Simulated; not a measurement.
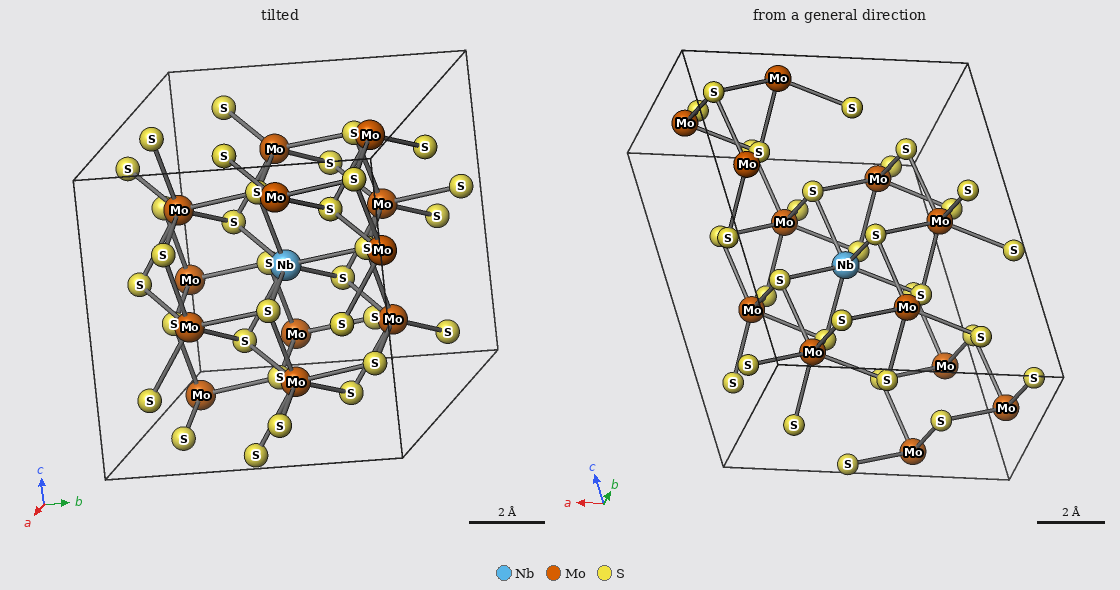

The image is a ball-and-stick drawing of a crystal, viewed slightly off an axis and from a general direction. Atoms at the boundary of the supercell (the box) are drawn once for each face, edge or corner they touch. The host is MoS₂, in a cell of 39 sites, and the cell carries a charge of +1.

### What imperfection does the supercell contain?

Niobium on a molybdenum site (a substitutional impurity). It is bonded to six S in a trigonal prismatic arrangement at about 2.5 Å. Not all metal-metal contacts are counted.

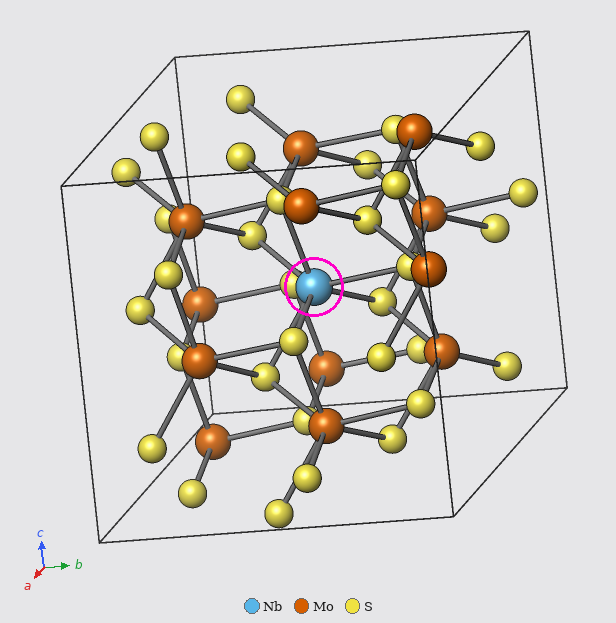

The same cell with a ring at the defect's site.

The atoms were relaxed in the host's cell with DFT PBE, scalar-relativistic, plane waves, PAW.

Run time: the PBE relaxation behind this (39 atoms in its input) took 69 s (wall time) on 4 threads of Arm Neoverse V1, with a peak memory of 2 GiB. The machine was shared with other jobs. The program was a development build.
